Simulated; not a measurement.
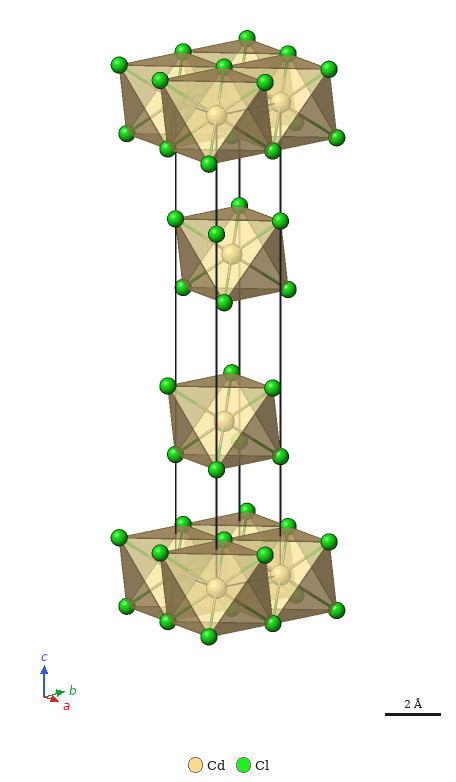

Figure 1. The structure as given in the input (polyhedral view of the cell 3 times as large as that of the calculation, set on its symmetry axes, seen slightly off an axis; polyhedra are completed across the faces of the cell).

CdCl$_{2}$: density-of-states calculation (part 1 of 2)

The run: density-of-states calculation of CdCl$_{2}$ (3 atoms in the cell). Method and program: DFT LC-wPBE, scalar-relativistic, plane waves, PAW, no spin polarisation.

The structure derives from an entry of the Crystallography Open Database. Figures and captions count atoms from 1; the log counts them from 0 in places.

### Output
```
Warning: output.stress: scf.convergence.dr2_threshold = 1e-7 eV (the SCF's general default) is looser than the 3e-10 eV advised for a printed stress (1e-10 eV for each atom of the cell: 3). What an SCF threshold leaves in a stress goes as its square root, and in the free energy as the threshold itself, and one threshold admits the most on a small cell: of the crystals measured, under no hybrid functional and no lock of the moments, on runs that ended without the residual-converged pass, on stresses that held no estimate of that error, the worst erred by over 100 MPa in a component at 1e-7 eV an atom and by under 5 at 1e-10. Set scf.convergence.dr2_threshold to 3e-10 eV or tighter. The threshold is an SCF's pass mark: one that does not reach it within its budget of iterations ends unconverged, or closes short of it on a stop that the run arms, and scf.convergence.dr2_threshold's page says what that costs each kind of run
Warning: output.stress: scf.exx.energy_threshold = 1e-6 eV is looser than the 3e-8 eV advised for a stress under a hybrid functional (1e-8 eV for each atom of the cell: 3). Every SCF of the exchange loop can meet its threshold on dr2 while the loop round them stops early: no threshold on dr2 bounds what that leaves in the stress. Set scf.exx.energy_threshold to 3e-8 eV or tighter. The threshold is the loop's pass mark: a loop that does not reach it within its budget of cycles ends unconverged, and scf.exx.energy_threshold's page has the law
basis.fft_grid_basis auto: the FFT boxes are laid along the combinations [[1, -1, 0], [0, 1, 0], [0, -1, 1]] of the cell's own vectors, 3.855, 6.227 and 3.855 Å long. The dense box has 27×45×27 points. Along the cell's own vectors, as sized, it would have 45×45×45, 2.78 times as many. Of the 12 symmetry operations that the crystal satisfies within crystal.symmetry.tolerance (time reversal apart; of a slab, those that keep its plane) the dense box along the cell's own vectors carries 12, and the one as laid loses 8 of those. basis.fft_grid_basis: typed keeps the cell's own vectors: state it where this run's energies or levels are differenced outside the engine with another run's, or held beside a run that keeps those vectors. Those combinations have planes normal to reciprocal vector 3, as the cell's own vectors have. Each planar average written beside output.write_density, output.write_potential has a row for each plane of the box: 27. The volumetric files lie along those combinations, not along the cell's own vectors: a cube or XSF file states them, and fields.json those of NumPy files.
scf.n_extra_bands = 10 over 17 filled bands (N_el = 34.0): the run solves 27 bands
Engine: dft, aarch64-unknown-linux-gnu
Pseudopotentials: kind: paw
Pseudopotential: Cd, paw, valence charge 20, recommended cutoff 420 eV (normal), Cd.paw
Pseudopotential: Cl, paw, valence charge 7, recommended cutoff 420 eV (normal), Cl.paw
Functional definition: LC-wPBE
  parameter omega = 0.4/bohr
  exchange = pbe_x_sr(omega) + exact_x_lr(omega)
  correlation = pbe_c
Crystal: 3 atoms, lattice volume = 74.833 Å³
Basis set: ecut = 420 eV, 1465 PW (Γ), FFT grids on a1−a2, a2, −a2+a3, exchange–correlation on 54×90×54 points (8 copies of the dense FFT grid, shifted against one another)
Bands: 27, of which v1, the nominal top of the filled ones, is band 17 counted from 1 (16 counted from 0)
Symmetry: 12 space group operations
Space group: R-3m (ITA 166), of the structure as read, at distance tolerance 4.2e-5 Å
k-points: 13 of 64
Non-local potential: Cd, projectors of the file, l = 0: 3, l = 1: 2, l = 2: 2, l = 3: 1
Non-local potential: Cl, projectors of the file, l = 0: 2, l = 1: 2, l = 2: 2
PAW form: soft (Blöchl's): semilocal exchange-correlation on the pseudo side does not see the compensation charge
PAW frozen core: Cd, regenerated for the run's functional, and the local potential with it (the file was generated under x = pbe(κ = 0.804, μ = 0.2195149727645171), c = pbe(β = 0.06672455060314922))
PAW frozen core: Cl, regenerated for the run's functional, and the local potential with it (the file was generated under x = pbe(κ = 0.804, μ = 0.2195149727645171), c = pbe(β = 0.06672455060314922))
PAW one-centre angular grid: Cd, 590 points (default); XC on 96 Gauss nodes
PAW one-centre angular grid: Cl, 110 points (default); XC on 64 Gauss nodes
Initial density: superposition of atomic densities (neutral atoms: chi_scale 0, normalization atom), corrected by the library's trained network
Initial wavefunctions: pseudopotential atomic-orbital guess
Functional: x = pbe(κ = 0.804, μ = 0.2195149727645171), c = pbe(β = 0.06672455060314922), warm-up for x = pbe(κ = 0.804, μ = 0.2195149727645171) + 1 (exact − pbe) at long range (ω = 0.7558904498503081 Å⁻¹), c = pbe(β = 0.06672455060314922)
SCF iter   1: F=—  HF=-10416.716381 eV  |F-HF|=—  |Δ(HF+E_count)|=         —  Δρ=4.78e-4  dr2=7.31e-5  ethr=1.77e-3  ⟨swp⟩=2.1  Hψ=2515  notcnv=0
preconditioner: auto → none  [insulator: Δε(μ)=3.449 eV  Ē_g=15.601 eV  σ=0.050 eV  W_gap=1.00  n_scr=22 (ndim 8)  ℏωp=21.9 eV  f_vac=0.126  D(μ)=0.00/eV (n_scr^D=0)]
SCF iter   2: F=-10416.716368 eV  HF=-10416.716350 eV  |F-HF|=1.75e-5  |Δ(HF+E_count)|=   3.05e-5  Δρ=1.97e-4  dr2=1.29e-5  ethr=2.15e-7  ⟨swp⟩=3.6  Hψ=801  notcnv=0  defer=1
SCF 1 stopped early in 2 iterations: F = -10416.716368 eV  dr2 = 1.29e-5
  greatest PAW one-centre occupation: 1.000 electrons in one spin orbital (limit 2), on the Cd atom at site 0 (counted from 0), in its partial waves of l = 0
Initial density: handed on by an earlier stage of this run
Initial wavefunctions: those handed on with the density
Functional: x = pbe(κ = 0.804, μ = 0.2195149727645171) + 1 (exact − pbe) at long range (ω = 0.7558904498503081 Å⁻¹), c = pbe(β = 0.06672455060314922)
Exchange kernel: α = 0.0000 at short range, 1.0000 at long range (ω = 0.7559 Å⁻¹), several ranges, Wigner–Seitz truncation, v(0) = 9465.3358 eV·Å³, q-mesh 4×4×4, nearest image of the exchange supercell L = 15.42 Å, pair-density grid 24×40×24, without the augmentation charges, whose exchange is taken in its separable form by FFT convolution over the k-point mesh (the finest that the files' search goes to), smooth part of the exact exchange by density-matrix convolution
Frozen-core exchange: fock
SCF iter   1: F=—  HF=-10418.702522 eV  |F-HF|=—  |Δ(HF+E_count)|=         —  Δρ=4.48e-3  dr2=2.03e-2  ethr=3.80e-7  ⟨swp⟩=12.0  Hψ=1939  notcnv=1
preconditioner: auto → none  [insulator: Δε(μ)=9.958 eV  Ē_g=23.687 eV  σ=0.050 eV  W_gap=1.00  n_scr=22 (ndim 8)  ℏωp=21.9 eV  f_vac=0.127  D(μ)=0.00/eV (n_scr^D=0)]
SCF iter   2: F=—  HF=-10418.696228 eV  |F-HF|=—  |Δ(HF+E_count)|=   6.29e-3  Δρ=2.07e-3  dr2=2.63e-2  ethr=3.80e-7  ⟨swp⟩=4.0  Hψ=1033  notcnv=0
SCF iter   3: F=—  HF=-10418.776511 eV  |F-HF|=—  |Δ(HF+E_count)|=   8.03e-2  Δρ=2.00e-3  dr2=6.64e-3  ethr=3.80e-7  ⟨swp⟩=4.9  Hψ=1019  notcnv=0
SCF iter   4: F=—  HF=-10418.783208 eV  |F-HF|=—  |Δ(HF+E_count)|=   6.70e-3  Δρ=8.82e-4  dr2=1.23e-3  ethr=3.80e-7  ⟨swp⟩=4.1  Hψ=937  notcnv=0
SCF iter   5: F=-10418.783579 eV  HF=-10418.783590 eV  |F-HF|=1.09e-5  |Δ(HF+E_count)|=   3.81e-4  Δρ=1.45e-4  dr2=4.33e-5  ethr=3.80e-7  ⟨swp⟩=4.0  Hψ=898  notcnv=0
SCF 2 stopped early in 5 iterations: F = -10418.783579 eV  dr2 = 4.33e-5
  Residual-converged pass: ⟨swp⟩=4.0  Hψ=857  notcnv=0  max |occ|·‖R‖ = 6.5e-6 eV (tolerance 6.7e-6 eV)  dr2=4.34e-5  dr2_onsite=6.02e-7  max |Δocc| = 0.0e0
  greatest PAW one-centre occupation: 1.001 electrons in one spin orbital (limit 2), on the Cd atom at site 0 (counted from 0), in its partial waves of l = 1
hybrid outer 1: dexx = +1.259e-1 eV, tail = 1.54e-4 eV
Exchange kernel: α = 0.0000 at short range, 1.0000 at long range (ω = 0.7559 Å⁻¹), several ranges, Wigner–Seitz truncation, v(0) = 9465.3358 eV·Å³, q-mesh 4×4×4, nearest image of the exchange supercell L = 15.42 Å, pair-density grid 24×40×24, without the augmentation charges, whose exchange is taken in its separable form by FFT convolution over the k-point mesh (the finest that the files' search goes to), smooth part of the exact exchange by density-matrix convolution
Frozen-core exchange: fock
SCF iter   1: F=—  HF=-10418.783840 eV  |F-HF|=—  |Δ(HF+E_count)|=         —  Δρ=7.71e-5  dr2=7.92e-6  ethr=2.27e-6  ⟨swp⟩=5.4  Hψ=897  notcnv=0
preconditioner: auto → none  [insulator: Δε(μ)=10.271 eV  Ē_g=23.781 eV  σ=0.050 eV  W_gap=1.00  n_scr=22 (ndim 8)  ℏωp=21.9 eV  f_vac=0.128  D(μ)=0.00/eV (n_scr^D=0)]
iter 2 solved again at ethr=1.74e-9 eV; its pass at ethr=2.11e-8 eV (dr2=5.91e-7 eV) is discarded
SCF iter   2: F=—  HF=-10418.783839 eV  |F-HF|=—  |Δ(HF+E_count)|=   1.17e-6  Δρ=2.87e-5  dr2=6.39e-7  ethr=1.74e-9  ⟨swp⟩=2.6  Hψ=1290  notcnv=0  defer=9
SCF iter   3: F=—  HF=-10418.783839 eV  |F-HF|=—  |Δ(HF+E_count)|=   3.68e-7  Δρ=1.47e-5  dr2=3.37e-7  ethr=1.74e-9  ⟨swp⟩=3.6  Hψ=710  notcnv=0  defer=3
SCF iter   4: F=—  HF=-10418.783839 eV  |F-HF|=—  |Δ(HF+E_count)|=   1.06e-7  Δρ=5.26e-6  dr2=2.05e-8  ethr=8.28e-10  ⟨swp⟩=3.7  Hψ=679  notcnv=0  defer=2
SCF iter   5: F=—  HF=-10418.783839 eV  |F-HF|=—  |Δ(HF+E_count)|=  4.82e-10  Δρ=1.36e-6  dr2=9.73e-10  ethr=4.39e-11  ⟨swp⟩=4.2  Hψ=880  notcnv=0  defer=9
SCF iter   6: F=-10418.783839 eV  HF=-10418.783839 eV  |F-HF|=1.64e-11  |Δ(HF+E_count)|=  7.99e-10  Δρ=3.60e-7  dr2=6.05e-11  ethr=1.66e-12  ⟨swp⟩=4.1  Hψ=792  notcnv=0  defer=11
SCF 3 converged in 6 iterations: F = -10418.783839 eV  dr2 = 6.05e-11
  Residual-converged pass: ⟨swp⟩=2.4  Hψ=575  notcnv=0  max |occ|·‖R‖ = 5.1e-7 eV (tolerance 5.4e-7 eV)  dr2=6.09e-11  dr2_onsite=2.28e-12  max |Δocc| = 0.0e0
hybrid outer 2: dexx = +1.931e-6 eV, tail = 8.20e-8 eV, Δε = 1.27e-2 eV (about 5.22e-4 eV left of the loop's levels), ΔF = 5.38e-2 eV/Å (tail 9.97e-3)
Exchange kernel: α = 0.0000 at short range, 1.0000 at long range (ω = 0.7559 Å⁻¹), several ranges, Wigner–Seitz truncation, v(0) = 9465.3358 eV·Å³, q-mesh 4×4×4, nearest image of the exchange supercell L = 15.42 Å, pair-density grid 24×40×24, without the augmentation charges, whose exchange is taken in its separable form by FFT convolution over the k-point mesh (the finest that the files' search goes to), smooth part of the exact exchange by density-matrix convolution
Frozen-core exchange: fock
SCF iter   1: F=—  HF=-10418.783840 eV  |F-HF|=—  |Δ(HF+E_count)|=         —  Δρ=2.14e-6  dr2=2.06e-9  ethr=1.21e-9  ⟨swp⟩=7.8  Hψ=890  notcnv=0
preconditioner: auto → none  [insulator: Δε(μ)=10.273 eV  Ē_g=23.781 eV  σ=0.050 eV  W_gap=1.00  n_scr=22 (ndim 8)  ℏωp=21.9 eV  f_vac=0.128  D(μ)=0.00/eV (n_scr^D=0)]
SCF iter   2: F=-10418.783840 eV  HF=-10418.783840 eV  |F-HF|=1.09e-11  |Δ(HF+E_count)|=   1.04e-9  Δρ=8.94e-7  dr2=2.75e-10  ethr=5.43e-12  ⟨swp⟩=4.0  Hψ=807  notcnv=0  defer=1
SCF 4 converged in 2 iterations: F = -10418.783840 eV  dr2 = 2.75e-10
  Residual-converged pass: ⟨swp⟩=3.0  Hψ=644  notcnv=0  max |occ|·‖R‖ = 2.3e-7 eV (tolerance 2.5e-7 eV)  dr2=2.76e-10  dr2_onsite=2.60e-11  max |Δocc| = 0.0e0
```

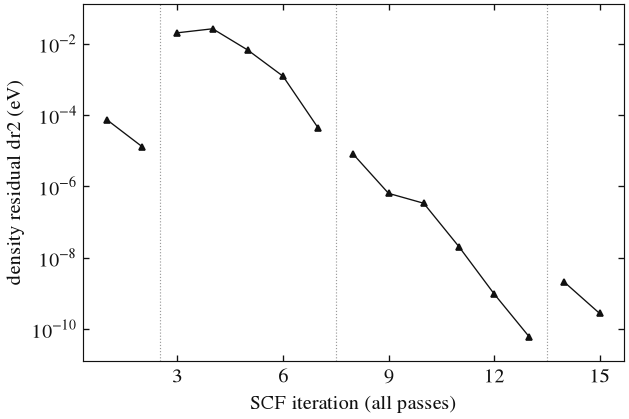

Figure 2. Convergence of the self-consistent field: density residual dr2 against the SCF iteration. The run starts with a semilocal functional; after that each stretch between dotted lines is one SCF of the hybrid functional between two exact rebuilds of the exchange operator by the outer loop. Early passes are stopped at a loose threshold. The passes take 2, 5, 6 and 2 iterations.

Timing: the LC-wPBE single point behind this (3 atoms in its input) took 27 s of wall time on 4 threads of Arm Neoverse N1, with a peak memory of 1.3 GiB. Launch command: `dft run input.yaml --threads 4 --pin off --max-ram 6144MiB --backend cpu --events-out ev --progress --plain --runs-dir out`. The host was shared, and the program was a development build.
